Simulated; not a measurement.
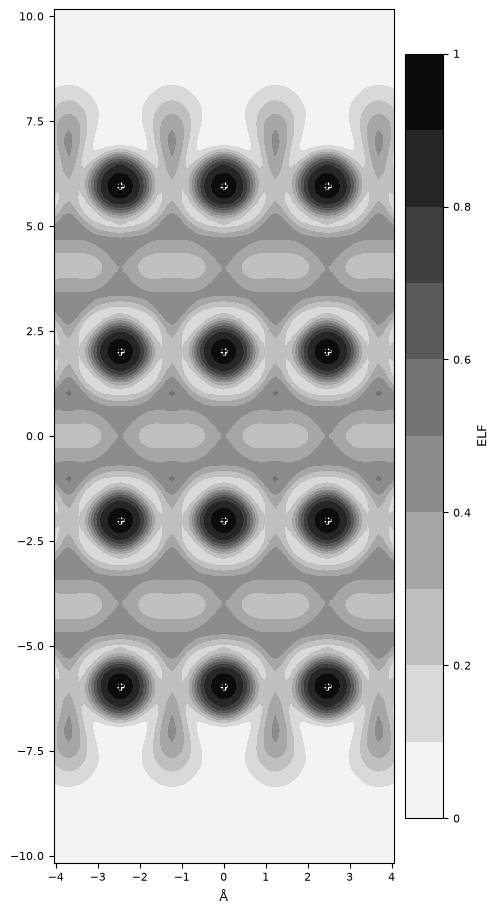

The electron localisation function on a plane through atoms (crosses mark nuclei in the plane).

These are results of DFT PBE, scalar-relativistic, plane waves, PAW, not measurements.

Candidates:
A. YTe, a = 6.17 Å, b = 6.17 Å, c = 6.17 Å, α = 90.00°, β = 90.00°, γ = 90.00°. Space group Fm-3m; computed without spin polarisation.
B. LiCl, a = 5.20 Å, b = 5.20 Å, c = 5.20 Å, α = 90.00°, β = 90.00°, γ = 90.00°. Space group Fm-3m; changed on purpose from its base cell (volume × 1.03).
C. Cr (slab), a = 2.47 Å, b = 2.47 Å, c = 27.08 Å, α = 90.00°, β = 90.00°, γ = 109.47°. Computed without spin polarisation.

### Which candidate gave the map?

Candidate C: Cr on the (010) plane of the calculation cell, a cut from vacuum to vacuum, which holds Cr. Cr–Cr (2.47 Å): the ELF is about 0.30 at the midpoint: no localised pair shows between them.

Timing: 3 timed runs behind this (inputs of 2 to 7 atoms) took 0.92 s to 2.6 min of wall time each, on 1 to 2 threads of Arm Neoverse V2. The hosts were shared, and the program was a development build.
